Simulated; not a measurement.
# Run report: Ti9Al8, nudged elastic band (part 2 of 2)

Ti9Al8 (defect cell, 17 atoms in the cell); DFT PBE, scalar-relativistic, plane waves, PAW, no spin polarisation; cutoff 420 eV, 4×4×4 k-mesh, Gaussian smearing of 0.1 eV. The structure derives from a Materials Project entry. It belongs to a series of runs on one base structure; here: climbing-image band for the jump of Ti by 1.56 A.

Geometry of the input (Å; fractional positions):
```
5.6433  0.0000  4.0783
0.0000  -5.6433  -4.0783
0.0000  5.6433  -4.0783
Ti 0.2697  0.4954  0.2257
Ti 0.2698  0.2257  0.4954
Ti 0.2656  0.7797  0.0452
Ti 0.2655  0.0452  0.7796
Ti 0.7302  0.2257  -0.0441
Ti 0.7345  0.5141  0.7796
Ti 0.7303  -0.0441  0.2257
Ti 0.7344  0.7796  0.5141
Al 0.4558  0.7306  0.7306
Al 0.5000  0.5000  -0.0000
Al 0.5000  -0.0000  0.5000
Al 0.5442  0.2748  0.2748
Al 0.0000  0.3635  0.3635
Al -0.0000  0.7306  0.2748
Al -0.0000  0.2748  0.7306
Al -0.0000  0.0049  0.0049
Ti 0.0000  0.6542  0.6543
```

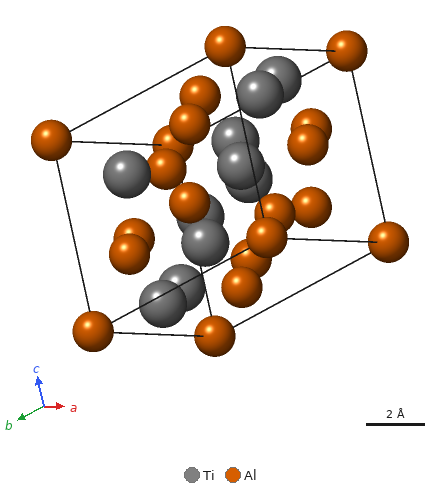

Fig. 1: The input geometry (spheres-only view of the cell of the calculation, seen at an oblique angle).

**Output, continued**
```
  k-point 0: bands = ["-44.4572", "-44.3813", "-44.3677", "-44.3434", "-44.3230", "-44.3140", "-44.2844", "-44.2579", "-43.2618", "-21.5055", "-21.4997", "-20.9177", "-20.8909", "-20.8590", "-20.8282", "-20.8227", "-20.8064", "-20.8012", "-20.7880", "-20.7690", "-20.7609", "-20.7471", "-20.6899", "-20.6832", "-20.6664", "-20.6588", "-20.4972", "-20.4885", "-20.4497", "-20.4379", "-20.3705", "-20.3516", "-20.3230", "-19.7896", "-19.0398", "-19.0382", "3.3103", "5.1919", "5.2785", "5.5754", "6.8979", "7.0389", "7.3105", "7.8529", "8.2319", "8.5108", "8.8518", "9.2354", "9.4415", "9.5437", "9.7918", "9.8553", "9.9858", "10.0139", "10.1306", "10.3476", "10.5986", "10.8824", "10.9729", "11.3832", "11.4955", "11.5841", "11.5848", "11.7309", "11.9336", "12.0304", "12.0688", "12.1895", "12.3675", "12.6089", "12.7651", "12.7851", "12.8648", "13.1562", "13.1784", "13.2084", "13.3285", "13.5569", "13.7696", "13.8579", "13.8612", "13.9891", "14.2288"]
  k-point 1: bands = ["-44.4486", "-44.3918", "-44.3723", "-44.3490", "-44.3186", "-44.3121", "-44.2705", "-44.2659", "-43.2619", "-21.5186", "-21.5030", "-20.8993", "-20.8824", "-20.8591", "-20.8155", "-20.8130", "-20.8120", "-20.7988", "-20.7924", "-20.7872", "-20.7563", "-20.7552", "-20.6885", "-20.6698", "-20.6696", "-20.5900", "-20.5899", "-20.4813", "-20.4602", "-20.4148", "-20.3655", "-20.3496", "-20.3395", "-19.7896", "-19.0408", "-19.0390", "4.0740", "4.1858", "5.1500", "5.2448", "7.0044", "7.1031", "7.8167", "7.8331", "8.8435", "8.8975", "8.9667", "8.9975", "9.4199", "9.4915", "9.4942", "9.8331", "9.8388", "9.9293", "9.9326", "10.2151", "10.4508", "10.8506", "11.0074", "11.3477", "11.4874", "11.6095", "11.6659", "11.8094", "11.8937", "11.9948", "12.0393", "12.2206", "12.2423", "12.6246", "12.6709", "12.8265", "13.1289", "13.2105", "13.2408", "13.3185", "13.4095", "13.4449", "13.6926", "13.8458", "13.8720", "14.0578", "14.2398"]
  k-point 2: bands = ["-44.4572", "-44.3813", "-44.3677", "-44.3434", "-44.3230", "-44.3140", "-44.2844", "-44.2579", "-43.2618", "-21.5055", "-21.4997", "-20.9177", "-20.8909", "-20.8590", "-20.8282", "-20.8227", "-20.8064", "-20.8012", "-20.7880", "-20.7690", "-20.7609", "-20.7471", "-20.6899", "-20.6832", "-20.6664", "-20.6588", "-20.4972", "-20.4885", "-20.4497", "-20.4379", "-20.3705", "-20.3516", "-20.3230", "-19.7896", "-19.0398", "-19.0382", "3.3103", "5.1919", "5.2785", "5.5754", "6.8979", "7.0389", "7.3105", "7.8529", "8.2319", "8.5108", "8.8518", "9.2354", "9.4415", "9.5437", "9.7918", "9.8553", "9.9858", "10.0139", "10.1307", "10.3476", "10.5986", "10.8824", "10.9729", "11.3832", "11.4955", "11.5840", "11.5848", "11.7310", "11.9336", "12.0304", "12.0688", "12.1895", "12.3675", "12.6089", "12.7651", "12.7851", "12.8648", "13.1562", "13.1784", "13.2084", "13.3284", "13.5569", "13.7696", "13.8579", "13.8612", "13.9891", "14.2288"]
  k-point 31: bands = ["-44.4572", "-44.3813", "-44.3677", "-44.3434", "-44.3230", "-44.3140", "-44.2844", "-44.2579", "-43.2618", "-21.5055", "-21.4997", "-20.9177", "-20.8909", "-20.8590", "-20.8282", "-20.8227", "-20.8064", "-20.8012", "-20.7880", "-20.7690", "-20.7609", "-20.7471", "-20.6899", "-20.6832", "-20.6664", "-20.6588", "-20.4972", "-20.4885", "-20.4497", "-20.4379", "-20.3705", "-20.3516", "-20.3230", "-19.7896", "-19.0398", "-19.0382", "3.3103", "5.1919", "5.2785", "5.5754", "6.8979", "7.0389", "7.3105", "7.8529", "8.2319", "8.5108", "8.8518", "9.2354", "9.4415", "9.5437", "9.7918", "9.8552", "9.9858", "10.0140", "10.1307", "10.3476", "10.5986", "10.8824", "10.9728", "11.3832", "11.4955", "11.5840", "11.5848", "11.7310", "11.9336", "12.0304", "12.0689", "12.1895", "12.3675", "12.6089", "12.7651", "12.7851", "12.8648", "13.1562", "13.1784", "13.2084", "13.3284", "13.5569", "13.7696", "13.8579", "13.8612", "13.9891", "14.2288"]
this run last wrote the band of iteration 5 to [file]
--- NEB band (7 images, 5 band iterations, 184 SCF iterations) ---
  forward barrier  = 1.512721 eV
  backward barrier = 1.512721 eV
  lagrangian_above_aufbau_ev (what the smearing adds, to first order; not taken off the barriers): saddle image -0.047117 eV, end points -0.033916 and -0.033916 eV
  climbing image's point = of an order that was not read
  energies are F+E_penalty+E_count in eV, relative to image 0
  image     s (Å)  Δ vs image 0  max|band force component| (eV/Å)
      0    0.0000      0.000000                                 —
      1    0.4688      0.293211                          1.727e-2
      2    0.9379      1.080917                          1.601e-2
  *   3    1.4072      1.512721                          2.926e-3
      4    1.8764      1.080917                          1.601e-2
      5    2.3455      0.293211                          1.727e-2
      6    2.8143     -0.000000                                 —
  climbing-image geometry (image 3):
  cell:  # Å, volume = 259.7585 Å³
    - [5.6432814777, 0.0, 4.0782742132]
    - [0.0, -5.6432814777, -4.0782742132]
    - [0.0, 5.6432814777, -4.0782742132]
  atoms:
    - { symbol: Ti, position: [0.2561687191410548, 0.5061729282704719, 0.24999161077675688] }
    - { symbol: Ti, position: [0.2561815766011193, 0.2500024119938926, 0.5061712665943097] }
    - { symbol: Ti, position: [0.27640483450161824, 0.750016666086894, 0.02639851552708078] }
    - { symbol: Ti, position: [0.2763813712958063, 0.026395627149727263, 0.7499912910898014] }
    - { symbol: Ti, position: [0.7438184251210056, 0.24999759022731585, -0.0061712649322036295] }
    - { symbol: Ti, position: [0.7236186245446039, 0.47360436587429944, 0.7500087057491525] }
    - { symbol: Ti, position: [0.7438312839648537, -0.006172923055873691, 0.2500083942470121] }
    - { symbol: Ti, position: [0.7235951632259219, 0.7499833362812549, 0.4736014812461493] }
    - { symbol: Al, position: [0.500000000712148, 0.7499999964089074, 0.7499999983030843] }
    - { symbol: Al, position: [0.49999829981328736, 0.5000020449094269, -3.6305021270660127e-6] }
    - { symbol: Al, position: [0.5000016970716888, -2.045909712161908e-6, 0.5000036278189761] }
    - { symbol: Al, position: [0.5000000004714348, 0.25000000276069073, 0.25000000450733567] }
    - { symbol: Al, position: [3.1535681597446156e-6, 0.4534011659099399, 0.4534021352519896] }
    - { symbol: Al, position: [4.9295072457485136e-11, 0.7500000027427103, 0.25000000215724255] }
    - { symbol: Al, position: [5.235996808882344e-10, 0.2499999978920278, 0.7499999976287317] }
    - { symbol: Al, position: [-3.1435340286814544e-6, 0.04659883736398187, 0.04659786966744014] }
    - { symbol: Ti, position: [-7.071568449762448e-9, 0.7499999950940455, 0.7499999948692682] }
```

**The last band as extended XYZ (Å, eV, eV/Å)**
```
17
Lattice="5.6433 0.0000 4.0783 0.0000 -5.6433 -4.0783 0.0000 5.6433 -4.0783" Properties=species:S:1:pos:R:3:forces:R:3 image=0 energy=-26798.53526
Ti    1.5223   -1.5224   -1.8408    0.0002   0.0003  -0.0017
Ti    1.5224    1.5223   -1.8407    0.0005   0.0001  -0.0023
Ti    1.4987   -4.1449   -2.2809    0.0006   0.0013   0.0010
Ti    1.4985    4.1447   -2.2808    0.0013  -0.0015   0.0007
Ti    4.1210   -1.5222    2.2376   -0.0004  -0.0005  -0.0028
Ti    4.1449    1.4987   -2.2806   -0.0020   0.0016  -0.0004
Ti    4.1211    1.5223    2.2375   -0.0003   0.0002  -0.0019
Ti    4.1446   -1.4985   -2.2805   -0.0007  -0.0012  -0.0011
Al    2.5722    0.0001   -4.1003    0.0013  -0.0002  -0.0001
Al    2.8216   -2.8217    0.0000    0.0001  -0.0002  -0.0014
Al    2.8217    2.8217    0.0000    0.0002   0.0002  -0.0016
Al    3.0713   -0.0001   -0.0220   -0.0019   0.0003  -0.0009
Al    0.0001    0.0000   -2.9649   -0.0002   0.0002  -0.0078
Al    0.0000   -2.5721   -4.1003    0.0003  -0.0016  -0.0004
Al    0.0000    2.5722   -4.1003    0.0004   0.0014  -0.0001
Al    0.0000    0.0000   -0.0398    0.0000  -0.0001   0.0037
Ti    0.0000    0.0001   -5.3364    0.0006  -0.0002   0.0170
17
Lattice="5.6433 0.0000 4.0783 0.0000 -5.6433 -4.0783 0.0000 5.6433 -4.0783" Properties=species:S:1:pos:R:3:forces:R:3 image=1 energy=-26798.24205
Ti    1.4669   -1.4669   -1.8718    0.0447  -0.0446   0.1299
Ti    1.4669    1.4669   -1.8717    0.0447   0.0447   0.1296
Ti    1.5315   -4.1119   -2.2318   -0.0580  -0.0578  -0.3356
Ti    1.5314    4.1119   -2.2318   -0.0578   0.0579  -0.3355
Ti    4.1764   -1.4668    2.2065   -0.0447  -0.0448   0.1297
Ti    4.1120    1.5314   -2.2318    0.0577  -0.0578  -0.3355
Ti    4.1765    1.4669    2.2065   -0.0446   0.0447   0.1299
Ti    4.1119   -1.5313   -2.2317    0.0580   0.0579  -0.3357
Al    2.6545    0.0000   -4.0964   -0.2633   0.0000  -0.1187
Al    2.8217   -2.8217   -0.0113    0.0000   0.0000  -0.1057
Al    2.8217    2.8217   -0.0113    0.0000   0.0000  -0.1059
Al    2.9888    0.0000   -0.0181    0.2633   0.0000  -0.1189
Al    0.0001    0.0000   -3.2757    0.0000   0.0000   0.5820
Al    0.0000   -2.6545   -4.0964    0.0000   0.2633  -0.1188
Al    0.0000    2.6545   -4.0964    0.0000  -0.2633  -0.1187
Al    0.0000    0.0000   -0.0703    0.0000   0.0000   0.2801
Ti    0.0000    0.0000   -5.5908    0.0000   0.0000   0.6479
17
Lattice="5.6433 0.0000 4.0783 0.0000 -5.6433 -4.0783 0.0000 5.6433 -4.0783" Properties=species:S:1:pos:R:3:forces:R:3 image=2 energy=-26797.45434
Ti    1.4492   -1.4493   -1.9468    0.0041  -0.0040   0.2110
Ti    1.4493    1.4492   -1.9468    0.0040   0.0041   0.2109
Ti    1.5518   -4.0916   -2.1447   -0.0292  -0.0291  -0.4669
Ti    1.5517    4.0915   -2.1447   -0.0291   0.0292  -0.4669
Ti    4.1940   -1.4492    2.1314   -0.0040  -0.0041   0.2110
Ti    4.0916    1.5518   -2.1446    0.0290  -0.0292  -0.4669
Ti    4.1941    1.4493    2.1314   -0.0040   0.0040   0.2110
Ti    4.0915   -1.5517   -2.1446    0.0292   0.0291  -0.4670
Al    2.7483    0.0000   -4.0862   -0.2525   0.0000  -0.1358
Al    2.8216   -2.8217   -0.0047    0.0000   0.0000  -0.1247
Al    2.8217    2.8217   -0.0047    0.0000   0.0000  -0.1248
Al    2.8950    0.0000   -0.0080    0.2525   0.0000  -0.1358
Al    0.0000    0.0000   -3.5139    0.0000   0.0000   0.5133
Al    0.0000   -2.7483   -4.0862    0.0000   0.2525  -0.1358
Al    0.0000    2.7483   -4.0862    0.0000  -0.2525  -0.1358
Al    0.0000    0.0000   -0.2069    0.0000   0.0000   0.4746
Ti    0.0000    0.0000   -5.8494   -0.0001   0.0001   0.8286
17
Lattice="5.6433 0.0000 4.0783 0.0000 -5.6433 -4.0783 0.0000 5.6433 -4.0783" Properties=species:S:1:pos:R:3:forces:R:3 image=3 energy=-26797.02254
Ti    1.4456   -1.4457   -2.0391   -0.0025   0.0025   0.0000
Ti    1.4457    1.4456   -2.0391   -0.0025  -0.0025   0.0000
Ti    1.5598   -4.0836   -2.0392   -0.0014  -0.0013   0.0000
Ti    1.5597    4.0835   -2.0392   -0.0013   0.0014   0.0000
Ti    4.1976   -1.4456    2.0391    0.0025   0.0025   0.0000
Ti    4.0836    1.5598   -2.0391    0.0013  -0.0014   0.0000
Ti    4.1976    1.4457    2.0391    0.0025  -0.0025   0.0000
Ti    4.0835   -1.5597   -2.0391    0.0014   0.0013   0.0000
Al    2.8216    0.0000   -4.0783    0.0000   0.0000   0.0000
Al    2.8216   -2.8217    0.0000    0.0000   0.0000   0.0000
Al    2.8216    2.8217    0.0000    0.0000   0.0000   0.0000
Al    2.8216    0.0000    0.0000    0.0000   0.0000   0.0000
Al    0.0000    0.0000   -3.6982    0.0000   0.0000  -0.0029
Al    0.0000   -2.8216   -4.0783    0.0000   0.0000   0.0000
Al    0.0000    2.8216   -4.0783    0.0000   0.0000   0.0000
Al    0.0000    0.0000   -0.3801    0.0000   0.0000   0.0029
Ti    0.0000    0.0000   -6.1174    0.0000   0.0000   0.0000
17
Lattice="5.6433 0.0000 4.0783 0.0000 -5.6433 -4.0783 0.0000 5.6433 -4.0783" Properties=species:S:1:pos:R:3:forces:R:3 image=4 energy=-26797.45434
Ti    1.4492   -1.4493   -2.1314    0.0040  -0.0040  -0.2110
Ti    1.4493    1.4492   -2.1314    0.0040   0.0041  -0.2110
Ti    1.5518   -4.0916   -1.9337   -0.0292  -0.0291   0.4670
Ti    1.5517    4.0915   -1.9336   -0.0290   0.0292   0.4669
Ti    4.1940   -1.4492    1.9468   -0.0040  -0.0041  -0.2109
Ti    4.0916    1.5518   -1.9336    0.0291  -0.0292   0.4669
Ti    4.1941    1.4493    1.9468   -0.0041   0.0040  -0.2110
Ti    4.0915   -1.5517   -1.9336    0.0292   0.0291   0.4669
Al    2.8950    0.0000   -4.0703    0.2525   0.0000   0.1358
Al    2.8216   -2.8217    0.0047    0.0000   0.0000   0.1248
Al    2.8216    2.8217    0.0047    0.0000   0.0000   0.1247
Al    2.7483    0.0000    0.0080   -0.2525   0.0000   0.1358
Al    0.0000    0.0000   -3.8714    0.0000   0.0000  -0.4746
Al    0.0000   -2.8950   -4.0703    0.0000  -0.2525   0.1358
Al    0.0000    2.8950   -4.0703    0.0000   0.2525   0.1358
Al    0.0000    0.0000   -0.5644    0.0000   0.0000  -0.5133
Ti    0.0000    0.0000   -6.3854    0.0001  -0.0001  -0.8286
17
Lattice="5.6433 0.0000 4.0783 0.0000 -5.6433 -4.0783 0.0000 5.6433 -4.0783" Properties=species:S:1:pos:R:3:forces:R:3 image=5 energy=-26798.24205
Ti    1.4668   -1.4669   -2.2065    0.0446  -0.0447  -0.1299
Ti    1.4669    1.4668   -2.2065    0.0447   0.0448  -0.1297
Ti    1.5314   -4.1119   -1.8465   -0.0580  -0.0579   0.3357
Ti    1.5313    4.1118   -1.8465   -0.0577   0.0578   0.3355
Ti    4.1763   -1.4669    1.8717   -0.0447  -0.0447  -0.1296
Ti    4.1119    1.5314   -1.8465    0.0578  -0.0579   0.3355
Ti    4.1764    1.4669    1.8718   -0.0447   0.0446  -0.1299
Ti    4.1118   -1.5314   -1.8465    0.0580   0.0578   0.3356
Al    2.9888    0.0000   -4.0601    0.2633   0.0000   0.1187
Al    2.8216   -2.8217    0.0113    0.0000   0.0000   0.1059
Al    2.8216    2.8217    0.0113    0.0000   0.0000   0.1057
Al    2.6545    0.0000    0.0181   -0.2633   0.0000   0.1189
Al    0.0000    0.0000   -4.0079    0.0000   0.0000  -0.2801
Al    0.0000   -2.9888   -4.0601    0.0000  -0.2633   0.1188
Al    0.0000    2.9888   -4.0601    0.0000   0.2633   0.1187
Al   -0.0001    0.0000   -0.8025    0.0000   0.0000  -0.5820
Ti    0.0000    0.0000   -6.6440    0.0000   0.0000  -0.6479
17
Lattice="5.6433 0.0000 4.0783 0.0000 -5.6433 -4.0783 0.0000 5.6433 -4.0783" Properties=species:S:1:pos:R:3:forces:R:3 image=6 energy=-26798.53526
Ti    1.5222   -1.5223   -2.2375    0.0003  -0.0002   0.0019
Ti    1.5223    1.5222   -2.2376    0.0004   0.0005   0.0028
Ti    1.4986   -4.1448   -1.7977    0.0007   0.0012   0.0011
Ti    1.4984    4.1446   -1.7976    0.0020  -0.0016   0.0004
Ti    4.1209   -1.5223    1.8407   -0.0005  -0.0001   0.0023
Ti    4.1448    1.4986   -1.7975   -0.0013   0.0015  -0.0007
Ti    4.1210    1.5224    1.8408   -0.0002  -0.0003   0.0017
Ti    4.1446   -1.4984   -1.7974   -0.0006  -0.0013  -0.0010
Al    3.0710   -0.0001   -4.0562   -0.0013   0.0002   0.0001
Al    2.8216   -2.8217    0.0000   -0.0002  -0.0002   0.0016
Al    2.8216    2.8217    0.0000   -0.0001   0.0002   0.0014
Al    2.5720    0.0001    0.0220    0.0019  -0.0003   0.0009
Al    0.0000    0.0000   -4.0385    0.0000   0.0001  -0.0037
Al    0.0000   -3.0712   -4.0562   -0.0003   0.0016   0.0004
Al    0.0000    3.0711   -4.0562   -0.0004  -0.0014   0.0001
Al   -0.0001    0.0000   -1.1134    0.0002  -0.0002   0.0078
Ti    0.0000   -0.0001   -6.8985   -0.0006   0.0002  -0.0170
```

**Results in brief**

```tsv
quantity	value
outcome	converged
highest image above the start	1.513 eV
highest image above the end	1.513 eV
electrons treated	132
hardware	4 threads of Oxide Virtual Turin-like (Zen 5), 32 GiB of memory available, shared host
wall time	7 min (CPU time 19 min)
peak memory	3.1 GiB
```

**Notes**

Whether the highest image is a saddle point, and of what order, was not checked.
